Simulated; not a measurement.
```yaml
crystal:
  lattice:
    - [4.51327, 0.00000, 0.00000]
    - [0.00000, 12.72620, 0.00000]
    - [0.00000, 0.00000, 5.09347]
  atoms:
    - { symbol: Tl, position: [0.00000, 0.39200, 0.25000] }
    - { symbol: Tl, position: [0.50000, 0.89200, 0.25000] }
    - { symbol: Tl, position: [0.00000, 0.60800, 0.75000] }
    - { symbol: Tl, position: [0.50000, 0.10800, 0.75000] }
    - { symbol: I, position: [0.00000, 0.13330, 0.25000] }
    - { symbol: I, position: [0.50000, 0.63330, 0.25000] }
    - { symbol: I, position: [0.00000, 0.86670, 0.75000] }
    - { symbol: I, position: [0.50000, 0.36670, 0.75000] }
```

Space group Cmcm; changed on purpose from its base cell (strain -0.015 along x and y, -0.030 along z, atoms carried along); computed pressure about 2 GPa in this cell.

Method: DFT r2SCAN, scalar-relativistic, plane waves, PAW.

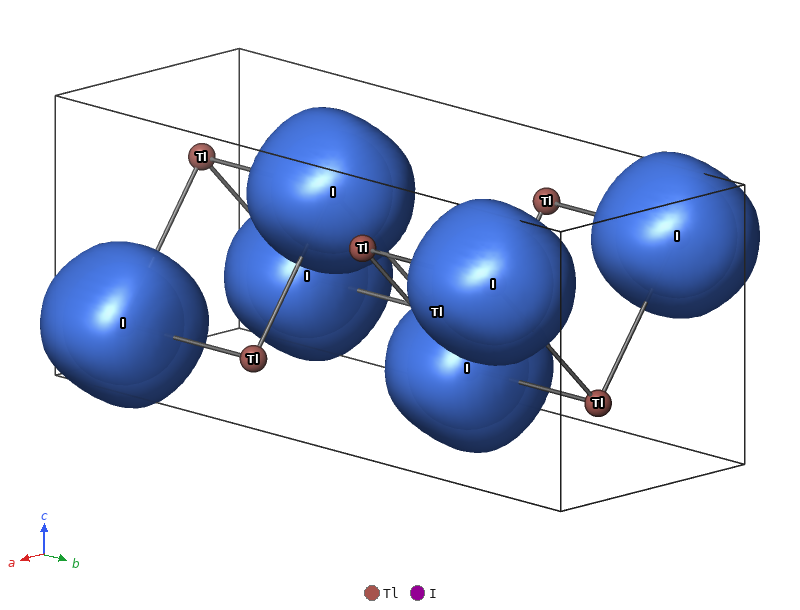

TlI. Isosurface of the electron localisation function at 0.7 (blue), seen at an oblique angle. Only the valence region is drawn (cores and ρ < 0.01 e/Å³ removed). Sticks mark near contacts.

Where are the electrons localised?

Answer. The ELF exceeds this value in four regions wrapped around I (the valence shell of each), counted in one cell of 8 atoms. Regions shared between cells count once.

Values along some short contacts:
Tl–I (3.29 Å): the ELF peaks at about 0.75 in the valence shell of I, 1.2 Å from its nucleus, and drops to about 0.15 between the two atoms. Tl–I (3.42 Å): the ELF peaks at about 0.75 in the valence shell of I, 1.2 Å from its nucleus, and drops to about 0.15 between the two atoms.

Timing: the r2SCAN single point behind this (4 atoms in its input) needed 26 s (wall time) on one thread of Arm Neoverse V2, with a peak memory of 0.92 GiB. Command: `dft run input.yaml --threads 1 --pin off --max-ram 2560MiB --backend cpu --events-out ev --progress --plain --runs-dir out`. The host was shared with other jobs. The program was a development build.
